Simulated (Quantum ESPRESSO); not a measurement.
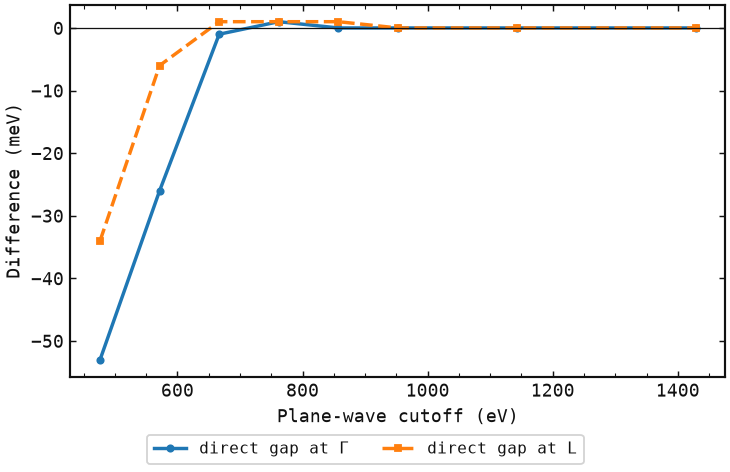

Gaps of zincblende InP, space group F-43m (No. 216), 2 atoms in the primitive cell (cubic a = 5.861 Å) as the plane-wave cutoff is raised, all else fixed. The plot shows differences from the last run. Method: LDA, PseudoDojo 0.4.1 SR LDA standard, no spin polarisation, no spin-orbit coupling, 8×8×8 k mesh, cold smearing of 0.1 eV (Quantum ESPRESSO).

Question: How well are these gaps converged with the plane-wave cutoff?

Answer: The direct gap at Γ starts −53 meV from the last run and stays within 10 meV of it from 666.7 eV on. The direct gap at L starts −34 meV from the last run and stays within 10 meV of it from 571.4 eV on.

| plane-wave cutoff | direct gap at Γ (eV) | direct gap at L (eV) |
| --- | --- | --- |
| 476.2 eV | 0.433 | 2.265 |
| 571.4 eV | 0.460 | 2.293 |
| 666.7 eV | 0.485 | 2.300 |
| 761.9 eV | 0.487 | 2.300 |
| 857.2 eV | 0.486 | 2.300 |
| 952.4 eV | 0.486 | 2.299 |
| 1143 eV | 0.486 | 2.299 |
| 1429 eV | 0.486 | 2.299 |

This smearing can shift energies of a crystal with a gap. Spin-orbit coupling is left out, which matters for In. LDA, GGA and most meta-GGA functionals understate gaps.

Timing: 8 timed runs behind this (LDA single point; inputs of 2 atoms) took 13 s to 1.8 min of wall time each (median 30 s), on one thread of Arm Neoverse N1. Launch command: `OMP_NUM_THREADS=1 pw.x -in pw.in > pw.out`. The hosts were shared with other jobs. The version of Quantum ESPRESSO was 7.5.
